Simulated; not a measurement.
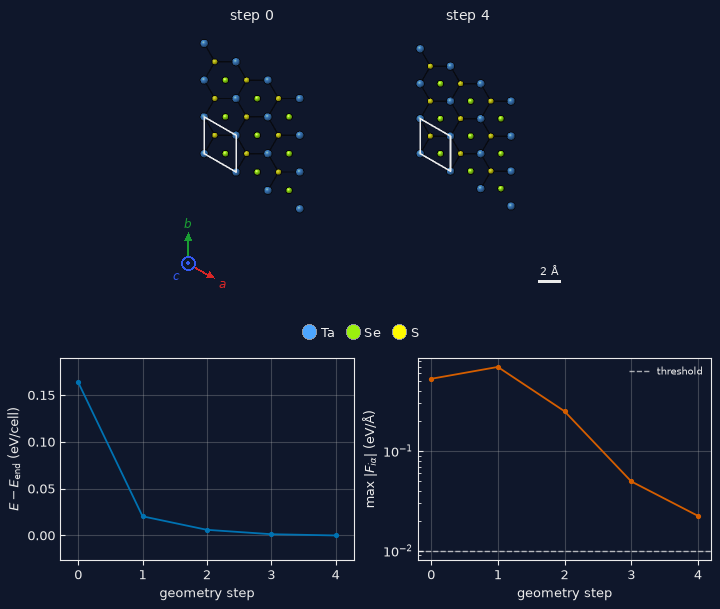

First and last geometry of a relaxation of crystalline TaSeS (set up in P3m1) (coarse preliminary run), with the history of the run. A ball-and-stick model of the cell of the calculation, repeated 3 × 3 × 1 with one cell outlined, seen along the c axis.

Case: input drawn at random.

All numbers below come from an electronic-structure code, DFT LDA, scalar-relativistic, plane waves, PAW. Settings: plane-wave cutoff 420 eV; occupations gaussian; smearing width 0.1 eV; no spin polarisation; cell and atoms relaxed; force threshold 0.01 eV/Å; at most 5 steps.

### Did the run converge, and what did it change?

The relaxation stopped without meeting its thresholds, so the last structure isn't shown to be converged. It used up its limit of 5 steps. The atom that moves furthest relative to the cell is the S atom (0.048 Å along +c). Largest moves by element: S 0.048 Å, Se 0.045 Å, Ta 0.003 Å. Cell: a = b 3.433 → 3.266 Å (−4.9 %), c 6.400 → 6.392 Å (−0.1 %). Volume −9.6 %. Some distances before and after: Ta–Ta 3.433 → 3.266 Å, Se–Ta 2.616 → 2.570 Å, S–Ta 2.488 → 2.443 Å. Among the angles between lasting bonds that change: S–Ta–S 87.3° → 83.9°, Ta–S–Ta 87.3° → 83.9°, Se–Ta–S 95.3° → 98.6°. The space group stays P3m1 (No. 156). Over 4 geometry steps the energy falls by 0.164 eV per cell of the calculation. The largest force component goes from 0.53 to 0.022 eV/Å. The pressure goes from −7.32 to 0.13 GPa.

```csv
step,"E − E(0), meV/atom","largest force component, eV/Å","pressure, GPa","volume, Å³/atom"
0,0.00,0.5305,-7.32,21.778
1,-47.75,0.6978,3.18,19.508
2,-52.57,0.2507,0.13,19.327
3,-54.13,0.0496,-0.75,19.814
4,-54.58,0.0224,0.13,19.680
```

The LDA cell relaxation behind this (3 atoms in its input) lasted 18 s of wall time on one thread (processor not recorded). The command was `dft run input.yaml --threads 1 --pin off --max-ram 1331MiB --backend cpu --events-out ev --progress --plain --runs-dir out`. The program was a development build.
